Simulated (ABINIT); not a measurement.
Dielectric calculation of GaP (part 2 of 2)

Continued. System: GaP (2 atoms in the cell). Method: Kohn-Sham DFT of a periodic cell, PBE, PseudoDojo NC SR PBE v0.4.1 standard, no spin polarisation (ABINIT 10.8.3); cutoff 1088.46 eV, 4×4×4 k-mesh, fixed occupations. The structure derives from an entry of the Crystallography Open Database.

Geometry of the input (Å; fractional positions):
```
0.0000  2.7252  2.7252
2.7252  0.0000  2.7252
2.7252  2.7252  0.0000
Ga 0.0000  0.0000  0.0000
P  0.7500  0.7500  0.7500
```

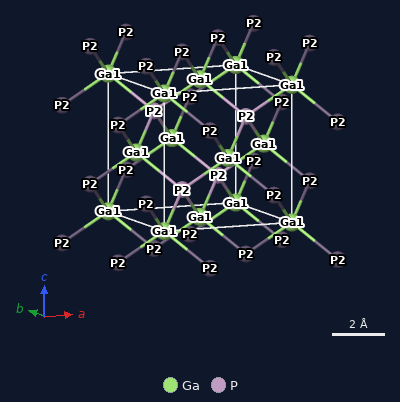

Fig. 1: The structure (ball-and-stick view of the cell 4 times as large as that of the calculation, set on its symmetry axes, seen slightly off an axis; neighbours outside the cell are drawn fainter; atoms are numbered from 1 in the order of the input). An atom can appear more than once, as a periodic image.

### Output, continued
```
 mkfilename : getwfk/=0, take file _WFK from output of DATASET   1.

 Exchange-correlation functional for the present dataset will be:
  GGA: Perdew-Burke-Ernzerhof functional - ixc=11
  J.P.Perdew, K.Burke, M.Ernzerhof, PRL 77, 3865 (1996)

 Real(R)+Recip(G) space primitive vectors, cartesian coordinates (Bohr,Bohr^-1):
 R(1)=  0.0000000  5.1499761  5.1499761  G(1)= -0.0970878  0.0970878  0.0970878
 R(2)=  5.1499761  0.0000000  5.1499761  G(2)=  0.0970878 -0.0970878  0.0970878
 R(3)=  5.1499761  5.1499761  0.0000000  G(3)=  0.0970878  0.0970878 -0.0970878
 Unit cell volume ucvol=  2.7317795E+02 bohr^3
 Angles (23,13,12)=  6.00000000E+01  6.00000000E+01  6.00000000E+01 degrees
 setup1 : take into account q-point for computing boxcut.

 getcut: wavevector=  0.0000  0.0000  0.0000  ngfft=  45  45  45
         ecut(hartree)=     40.000   => boxcut(ratio)=   2.12196
--------------------------------------------------------------------------------

 ==>  initialize data related to q vector <==

 The list of irreducible perturbations for this q vector is:
    1)    idir= 1    ipert=   3
    2)    idir= 2    ipert=   3
    3)    idir= 3    ipert=   3

================================================================================

--------------------------------------------------------------------------------
 Perturbation wavevector (in red.coord.)   0.000000  0.000000  0.000000
 Perturbation : derivative vs k along direction   1
 The set of symmetries contains only one element for this perturbation.
 symkpt : not enough symmetry to change the number of k points.

--------------------------------------------------------------------------------

--------------------------------------------------------------------------------

 Initialisation of the first-order wave-functions :
  ireadwf=   0

--- !BeginCycle
iteration_state: {dtset: 2, }
solver: {iscf: -3, nstep: 80, nline: 4, wfoptalg: 0, }
tolerances: {tolwfr: 1.00E-18, }
...

     iter   2DEtotal(Ha)        deltaE(Ha) residm    vres2
-ETOT  1  -41.788278258097     -4.179E+01 1.074E+00 0.000E+00
 ETOT  2  -41.941245487107     -1.530E-01 4.669E-02 0.000E+00
 ETOT  3  -41.944793758710     -3.548E-03 2.851E-03 0.000E+00
 ETOT  4  -41.944979221500     -1.855E-04 2.433E-04 0.000E+00
 ETOT  5  -41.944991842141     -1.262E-05 1.968E-05 0.000E+00
 ETOT  6  -41.944992790722     -9.486E-07 1.757E-06 0.000E+00
 ETOT  7  -41.944992865366     -7.464E-08 1.436E-07 0.000E+00
 ETOT  8  -41.944992871395     -6.030E-09 1.311E-08 0.000E+00
 ETOT  9  -41.944992871891     -4.955E-10 1.068E-09 0.000E+00
 ETOT 10  -41.944992871932     -4.124E-11 9.885E-11 0.000E+00
 ETOT 11  -41.944992871935     -3.496E-12 8.079E-12 0.000E+00
 ETOT 12  -41.944992871936     -2.274E-13 7.562E-13 0.000E+00
 ETOT 13  -41.944992871936     -1.421E-14 6.168E-14 0.000E+00
 ETOT 14  -41.944992871936     -7.105E-15 5.808E-15 0.000E+00
 ETOT 15  -41.944992871936     -7.105E-15 4.717E-16 0.000E+00
 ETOT 16  -41.944992871936     -2.842E-14 4.480E-17 0.000E+00
 ETOT 17  -41.944992871936      1.421E-14 3.615E-18 0.000E+00
 ETOT 18  -41.944992871936      0.000E+00 9.986E-19 0.000E+00

 At SCF step   18   max residual=  9.99E-19 < tolwfr=  1.00E-18 =>converged.
================================================================================

 ----iterations are completed or convergence reached----

 Mean square residual over all n,k,spin=   54.447E-20; max=  99.864E-20
 dfpt_looppert : ek2=    4.0189543217E+01
          f-sum rule ratio=    1.0049739959E+00
 Expectation of eigenvalue derivatives (hartree) for nkpt= 128  k points:
  (in case of degenerate eigenvalues, averaged derivative)
 kpt#   1, nband=  9, wtk=  0.00781, kpt= -0.1250 -0.2500  0.0000 (reduced coord)
   0.00460   -0.00357   -0.00290    0.00283   -0.00144   -0.03921   -0.08976    0.17060
   0.24546
 prteigrs : prtvol=0 or 1, do not print more k-points.

 2DEtotal=   -0.4194499287E+02 Ha. Also 2DEtotal=   -0.114138140212E+04 eV
    (  non-var. 2DEtotal :   -4.1944992870E+01 Ha)

--------------------------------------------------------------------------------
 Perturbation wavevector (in red.coord.)   0.000000  0.000000  0.000000
 Perturbation : derivative vs k along direction   2
 The set of symmetries contains only one element for this perturbation.
 symkpt : not enough symmetry to change the number of k points.

--------------------------------------------------------------------------------

--------------------------------------------------------------------------------

 Initialisation of the first-order wave-functions :
  ireadwf=   0

--- !BeginCycle
iteration_state: {dtset: 2, }
solver: {iscf: -3, nstep: 80, nline: 4, wfoptalg: 0, }
tolerances: {tolwfr: 1.00E-18, }
...

     iter   2DEtotal(Ha)        deltaE(Ha) residm    vres2
-ETOT  1  -41.788278257961     -4.179E+01 1.074E+00 0.000E+00
 ETOT  2  -41.941245486971     -1.530E-01 4.669E-02 0.000E+00
 ETOT  3  -41.944793758574     -3.548E-03 2.851E-03 0.000E+00
 ETOT  4  -41.944979221364     -1.855E-04 2.433E-04 0.000E+00
 ETOT  5  -41.944991842005     -1.262E-05 1.968E-05 0.000E+00
 ETOT  6  -41.944992790586     -9.486E-07 1.757E-06 0.000E+00
 ETOT  7  -41.944992865230     -7.464E-08 1.436E-07 0.000E+00
 ETOT  8  -41.944992871259     -6.030E-09 1.311E-08 0.000E+00
 ETOT  9  -41.944992871755     -4.955E-10 1.068E-09 0.000E+00
 ETOT 10  -41.944992871796     -4.125E-11 9.885E-11 0.000E+00
 ETOT 11  -41.944992871799     -3.439E-12 8.079E-12 0.000E+00
 ETOT 12  -41.944992871800     -3.411E-13 7.562E-13 0.000E+00
 ETOT 13  -41.944992871800      2.842E-14 6.168E-14 0.000E+00
 ETOT 14  -41.944992871800     -4.263E-14 5.808E-15 0.000E+00
 ETOT 15  -41.944992871800     -1.421E-14 4.717E-16 0.000E+00
 ETOT 16  -41.944992871800     -7.105E-15 4.480E-17 0.000E+00
 ETOT 17  -41.944992871800     -1.421E-14 3.615E-18 0.000E+00
 ETOT 18  -41.944992871800      2.132E-14 9.986E-19 0.000E+00

 At SCF step   18   max residual=  9.99E-19 < tolwfr=  1.00E-18 =>converged.
================================================================================

 ----iterations are completed or convergence reached----

 Mean square residual over all n,k,spin=   54.454E-20; max=  99.864E-20
 dfpt_looppert : ek2=    4.0189543217E+01
          f-sum rule ratio=    1.0049739959E+00
 Expectation of eigenvalue derivatives (hartree) for nkpt= 128  k points:
  (in case of degenerate eigenvalues, averaged derivative)
 kpt#   1, nband=  9, wtk=  0.00781, kpt= -0.1250 -0.2500  0.0000 (reduced coord)
   0.00751   -0.00233   -0.00317    0.00032   -0.00092   -0.18288    0.58569    0.12148
   0.16267
 prteigrs : prtvol=0 or 1, do not print more k-points.

 2DEtotal=   -0.4194499287E+02 Ha. Also 2DEtotal=   -0.114138140212E+04 eV
    (  non-var. 2DEtotal :   -4.1944992870E+01 Ha)

--------------------------------------------------------------------------------
 Perturbation wavevector (in red.coord.)   0.000000  0.000000  0.000000
 Perturbation : derivative vs k along direction   3
 The set of symmetries contains only one element for this perturbation.
 symkpt : not enough symmetry to change the number of k points.

--------------------------------------------------------------------------------

--------------------------------------------------------------------------------

 Initialisation of the first-order wave-functions :
  ireadwf=   0

--- !BeginCycle
iteration_state: {dtset: 2, }
solver: {iscf: -3, nstep: 80, nline: 4, wfoptalg: 0, }
tolerances: {tolwfr: 1.00E-18, }
...

     iter   2DEtotal(Ha)        deltaE(Ha) residm    vres2
-ETOT  1  -41.788278257825     -4.179E+01 1.074E+00 0.000E+00
 ETOT  2  -41.941245486835     -1.530E-01 4.669E-02 0.000E+00
 ETOT  3  -41.944793758438     -3.548E-03 2.851E-03 0.000E+00
 ETOT  4  -41.944979221228     -1.855E-04 2.433E-04 0.000E+00
 ETOT  5  -41.944991841869     -1.262E-05 1.968E-05 0.000E+00
 ETOT  6  -41.944992790450     -9.486E-07 1.757E-06 0.000E+00
 ETOT  7  -41.944992865094     -7.464E-08 1.436E-07 0.000E+00
 ETOT  8  -41.944992871123     -6.030E-09 1.311E-08 0.000E+00
 ETOT  9  -41.944992871619     -4.955E-10 1.068E-09 0.000E+00
 ETOT 10  -41.944992871660     -4.118E-11 9.885E-11 0.000E+00
 ETOT 11  -41.944992871663     -3.453E-12 8.079E-12 0.000E+00
 ETOT 12  -41.944992871664     -2.771E-13 7.562E-13 0.000E+00
 ETOT 13  -41.944992871664     -3.553E-14 6.168E-14 0.000E+00
 ETOT 14  -41.944992871664     -1.421E-14 5.808E-15 0.000E+00
 ETOT 15  -41.944992871664      2.132E-14 4.717E-16 0.000E+00
 ETOT 16  -41.944992871664     -3.553E-14 4.480E-17 0.000E+00
 ETOT 17  -41.944992871664     -7.105E-15 3.615E-18 0.000E+00
 ETOT 18  -41.944992871664     -1.421E-14 9.986E-19 0.000E+00

 At SCF step   18   max residual=  9.99E-19 < tolwfr=  1.00E-18 =>converged.
================================================================================

 ----iterations are completed or convergence reached----

 Mean square residual over all n,k,spin=   54.502E-20; max=  99.864E-20
 dfpt_looppert : ek2=    4.0189543217E+01
          f-sum rule ratio=    1.0049739959E+00
 Expectation of eigenvalue derivatives (hartree) for nkpt= 128  k points:
  (in case of degenerate eigenvalues, averaged derivative)
 kpt#   1, nband=  9, wtk=  0.00781, kpt= -0.1250 -0.2500  0.0000 (reduced coord)
  -0.00606    0.00295    0.00303   -0.00158    0.00118    0.11104   -0.24797   -0.14604
  -0.20406
 prteigrs : prtvol=0 or 1, do not print more k-points.

 2DEtotal=   -0.4194499287E+02 Ha. Also 2DEtotal=   -0.114138140212E+04 eV
    (  non-var. 2DEtotal :   -4.1944992869E+01 Ha)
================================================================================

 ---- first-order wavefunction calculations are completed ----

 Total localisation tensor (bohr^2) in cartesian coordinates
  WARNING : still subject to testing - especially symmetries.
      direction              matrix element
   alpha     beta       real part   imaginary part
     1        1       1.8824091829   -0.0000000000
     1        2       0.9412045915    0.0000000000
     1        3       0.9412045915   -0.0000000000
     2        1       0.9412045915    0.0000000000
     2        2       1.8824091829    0.0000000000
     2        3       0.9412045915    0.0000000000
     3        1       0.9412045915   -0.0000000000
     3        2       0.9412045915    0.0000000000
     3        3       1.8824091829   -0.0000000000

 respfn : d/dk was computed, but no 2DTE, so no DDB output.

================================================================================
== DATASET  3 ==================================================================

--- !DatasetInfo
iteration_state: {dtset: 3, }
dimensions: {natom: 2, nkpt: 128, mband: 9, nsppol: 1, nspinor: 1, nspden: 1, mpw: 3311, }
cutoff_energies: {ecut:  40.0, pawecutdg:  -1.0, }
electrons: {nelect:   1.80000000E+01, charge:   0.00000000E+00, occopt:   1.00000000E+00, tsmear:   1.00000000E-02, }
meta: {optdriver: 1, rfelfd: 3, }
...

 mkfilename : getwfk/=0, take file _WFK from output of DATASET   1.

 mkfilename : getddk/=0, take file _1WF from output of DATASET   2.

 Exchange-correlation functional for the present dataset will be:
  GGA: Perdew-Burke-Ernzerhof functional - ixc=11
  J.P.Perdew, K.Burke, M.Ernzerhof, PRL 77, 3865 (1996)

 Real(R)+Recip(G) space primitive vectors, cartesian coordinates (Bohr,Bohr^-1):
 R(1)=  0.0000000  5.1499761  5.1499761  G(1)= -0.0970878  0.0970878  0.0970878
 R(2)=  5.1499761  0.0000000  5.1499761  G(2)=  0.0970878 -0.0970878  0.0970878
 R(3)=  5.1499761  5.1499761  0.0000000  G(3)=  0.0970878  0.0970878 -0.0970878
 Unit cell volume ucvol=  2.7317795E+02 bohr^3
 Angles (23,13,12)=  6.00000000E+01  6.00000000E+01  6.00000000E+01 degrees
 setup1 : take into account q-point for computing boxcut.

 getcut: wavevector=  0.0000  0.0000  0.0000  ngfft=  45  45  45
         ecut(hartree)=     40.000   => boxcut(ratio)=   2.12196
--------------------------------------------------------------------------------

 ==>  initialize data related to q vector <==

 The list of irreducible perturbations for this q vector is:
    1)    idir= 1    ipert=   4

================================================================================

 The perturbation idir=   2  ipert=   4 is
 symmetric of a previously calculated perturbation.
 So, its SCF calculation is not needed.

 The perturbation idir=   3  ipert=   4 is
 symmetric of a previously calculated perturbation.
 So, its SCF calculation is not needed.

--------------------------------------------------------------------------------
 Perturbation wavevector (in red.coord.)   0.000000  0.000000  0.000000
 Perturbation : homogeneous electric field along direction   1
 The set of symmetries contains only one element for this perturbation.
 symkpt : not enough symmetry to change the number of k points.

--------------------------------------------------------------------------------

--------------------------------------------------------------------------------

 Initialisation of the first-order wave-functions :
  ireadwf=   0

--- !BeginCycle
iteration_state: {dtset: 3, }
solver: {iscf: 7, nstep: 80, nline: 4, wfoptalg: 0, }
tolerances: {tolvrs: 1.00E-08, }
...

     iter   2DEtotal(Ha)        deltaE(Ha) residm    vres2
-ETOT  1  -230.44784043199     -2.304E+02 4.448E+01 5.226E+04
 ETOT  2  -243.54167632569     -1.309E+01 3.960E+00 3.861E+03
 ETOT  3  -244.38624029648     -8.446E-01 9.676E-02 7.352E+01
 ETOT  4  -244.39995282133     -1.371E-02 1.468E-02 2.480E+01
 ETOT  5  -244.40789897584     -7.946E-03 3.806E-04 2.632E-01
 ETOT  6  -244.40797901053     -8.003E-05 9.000E-05 1.240E-02
 ETOT  7  -244.40798262826     -3.618E-06 1.519E-06 6.090E-04
 ETOT  8  -244.40798286933     -2.411E-07 3.655E-07 1.765E-05
 ETOT  9  -244.40798288053     -1.120E-08 5.689E-09 6.565E-07
 ETOT 10  -244.40798288119     -6.621E-10 1.492E-09 4.774E-08
 ETOT 11  -244.40798288123     -3.823E-11 2.523E-11 2.309E-09

 At SCF step   11       vres2   =  2.31E-09 < tolvrs=  1.00E-08 =>converged.
-open ddk wf file :runo_DS2_1WF7
-open ddk wf file :runo_DS2_1WF8
-open ddk wf file :runo_DS2_1WF9
================================================================================

 ----iterations are completed or convergence reached----

 Mean square residual over all n,k,spin=   11.179E-14; max=  25.227E-12

 2DEtotal=   -0.2444079829E+03 Ha. Also 2DEtotal=   -0.665068002378E+04 eV
    (  non-var. 2DEtotal :   -2.4440797621E+02 Ha)
================================================================================

 ---- first-order wavefunction calculations are completed ----

 ==> Compute Derivative Database <==
 The violation of the charge neutrality conditions
 by the effective charges is as follows :
    atom        electric field
 displacement     direction
       1               1       -0.089541        0.000000
       1               2       -0.000000        0.000000
       1               3        0.000000        0.000000
       2               1       -0.000000        0.000000
       2               2       -0.089541        0.000000
       2               3       -0.000000        0.000000
       3               1        0.000000        0.000000
       3               2        0.000000        0.000000
       3               3       -0.089541        0.000000

 Effective charge tensors after
 imposition of the charge neutrality (if requested by user),
 and eventual restriction to some part :
   atom    displacement
         1         1    2.190702E+00   -2.220717E-15    1.817638E-16
         1         2   -2.220717E-15    2.190702E+00   -2.057557E-16
         1         3    2.220717E-15    2.220717E-15    2.190702E+00
         2         1   -2.190702E+00    2.220717E-15   -1.817638E-16
         2         2    2.220717E-15   -2.190702E+00    2.057557E-16
         2         3   -2.220717E-15   -2.220717E-15   -2.190702E+00
 Now, the imaginary part of the dynamical matrix is zeroed

  Dielectric tensor, in cartesian coordinates,
     j1       j2             matrix element
  dir pert dir pert     real part    imaginary part

   1    4   1    4        11.0709172570        -0.0000000000

   2    4   2    4        11.0709172570        -0.0000000000

   3    4   3    4        11.0709172570        -0.0000000000

  Effective charges, in cartesian coordinates,
  (from electric field response)
   if specified in the inputs, charge neutrality has been imposed
     j1       j2             matrix element
  dir pert dir pert     real part    imaginary part

   1    1   1    4         2.1907023052         0.0000000000
   1    2   1    4        -2.1907023052         0.0000000000

   2    1   2    4         2.1907023052         0.0000000000
   2    2   2    4        -2.1907023052         0.0000000000

   3    1   3    4         2.1907023052         0.0000000000
   3    2   3    4        -2.1907023052         0.0000000000

== END DATASET(S) ==============================================================
================================================================================

 -outvars: echo values of variables after computation  --------
            acell      7.2831660764E+00  7.2831660764E+00  7.2831660764E+00 Bohr
           etotal1    -8.3428633557E+01
           etotal2    -4.1944992872E+01
           etotal3    -2.4440798288E+02
            fcart1    -6.5355769614E-30 -6.5355769614E-30  1.9606730884E-29
                       6.5355769614E-30  6.5355769614E-30 -1.9606730884E-29
            fcart3     0.0000000000E+00  0.0000000000E+00  0.0000000000E+00
                       0.0000000000E+00  0.0000000000E+00  0.0000000000E+00
            rprim      0.0000000000E+00  7.0710678120E-01  7.0710678120E-01
                       7.0710678120E-01  0.0000000000E+00  7.0710678120E-01
                       7.0710678120E-01  7.0710678120E-01  0.0000000000E+00
           strten1    -8.8007533917E-05 -8.8007533917E-05 -8.8007533917E-05
                       0.0000000000E+00  0.0000000000E+00  0.0000000000E+00
           strten3     0.0000000000E+00  0.0000000000E+00  0.0000000000E+00
                       0.0000000000E+00  0.0000000000E+00  0.0000000000E+00
           xangst      0.0000000000E+00  0.0000000000E+00  0.0000000000E+00
                       4.0878749973E+00  4.0878749973E+00  4.0878749973E+00
             xred      0.0000000000E+00  0.0000000000E+00  0.0000000000E+00
                       7.5000000000E-01  7.5000000000E-01  7.5000000000E-01
 Calculation completed.
```

### File anaddb.abo
```
.Version 10.8.3 of ANADDB
================================================================================

 -outvars_anaddb: echo values of input variables ----------------------

 Flags :
     dieflag         2
 Miscellaneous information :
         asr         2

================================================================================

 read the DDB information and perform some checks

  ==== Info on the Cryst% object ====
 Real(R)+Recip(G) space primitive vectors, cartesian coordinates (Bohr,Bohr^-1):
 R(1)=  0.0000000  5.1499761  5.1499761  G(1)= -0.0970878  0.0970878  0.0970878
 R(2)=  5.1499761  0.0000000  5.1499761  G(2)=  0.0970878 -0.0970878  0.0970878
 R(3)=  5.1499761  5.1499761  0.0000000  G(3)=  0.0970878  0.0970878 -0.0970878
 Unit cell volume ucvol=  2.7317795E+02 bohr^3
 Angles (23,13,12)=  6.00000000E+01  6.00000000E+01  6.00000000E+01 degrees
 Time-reversal symmetry is present
 Reduced atomic positions [iatom, xred, symbol]:
    1)    0.0000000  0.0000000  0.0000000  Ga
    2)    0.7500000  0.7500000  0.7500000   P

 DDB file with 3 blocks has been read.

================================================================================

 Dielectric Tensor and Effective Charges

 anaddb : Zero the imaginary part of the Dynamical Matrix at Gamma,
   and impose the ASR on the effective charges

 The violation of the charge neutrality conditions
 by the effective charges is as follows :
    atom        electric field
 displacement     direction
       1               1       -0.089541        0.000000
       1               2       -0.000000        0.000000
       1               3       -0.000000        0.000000
       2               1       -0.000000        0.000000
       2               2       -0.089541        0.000000
       2               3        0.000000        0.000000
       3               1        0.000000        0.000000
       3               2        0.000000        0.000000
       3               3       -0.089541        0.000000

 Effective charge tensors after
 imposition of the charge neutrality (if requested by user),
 and eventual restriction to some part :
   atom    displacement
         1         1    2.190702E+00   -1.037321E-16   -1.029471E-16
         1         2   -1.037321E-16    2.190702E+00    1.045171E-16
         1         3    1.037321E-16    1.037321E-16    2.190702E+00
         2         1   -2.190702E+00    1.037321E-16    1.029471E-16
         2         2    1.037321E-16   -2.190702E+00   -1.045171E-16
         2         3   -1.037321E-16   -1.037321E-16   -2.190702E+00
 Now, the imaginary part of the dynamical matrix is zeroed

================================================================================

 anaddb : the run completed successfully.
```
